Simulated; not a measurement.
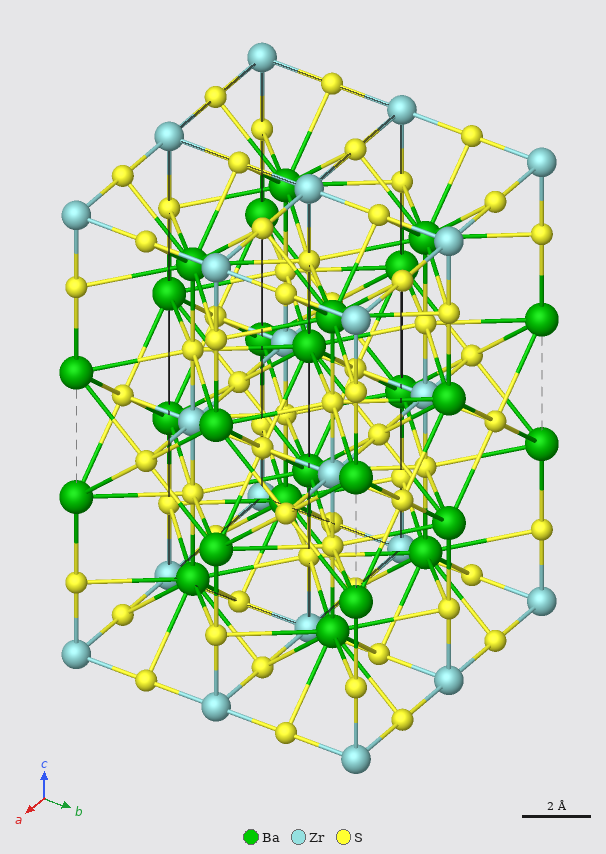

View from a general direction, drawn as a ball-and-stick model. The solid frame is a single conventional unit cell within a 2×2×1 block.

Ba2ZrS4, space group I4/mmm (No. 139), a = 4.99 Å, b = 4.99 Å, c = 15.81 Å, α = 90.00°, β = 90.00°, γ = 90.00°.

Computational set-up: DFT PBE, scalar-relativistic, plane waves, PAW, a 420 eV plane-wave basis, k-points about 0.22 Å⁻¹ apart, Gaussian smearing of 0.02 eV, no spin polarisation.

### Predict the gap.

A semiconductor at this level, with a gap of 0.61 eV on the k-mesh (the true edges may lie between mesh points, so the gap can be somewhat smaller).

Provenance: a structure listed in the Materials Project. Atoms and cell were optimised with DFT PBE, scalar-relativistic, plane waves, PAW.

Time and hardware: the PBE cell relaxation behind this (7 atoms in its input) took 4.1 min on one thread of Arm Neoverse N1, with a peak memory of 0.68 GiB. The host was shared, and the program was a development build.
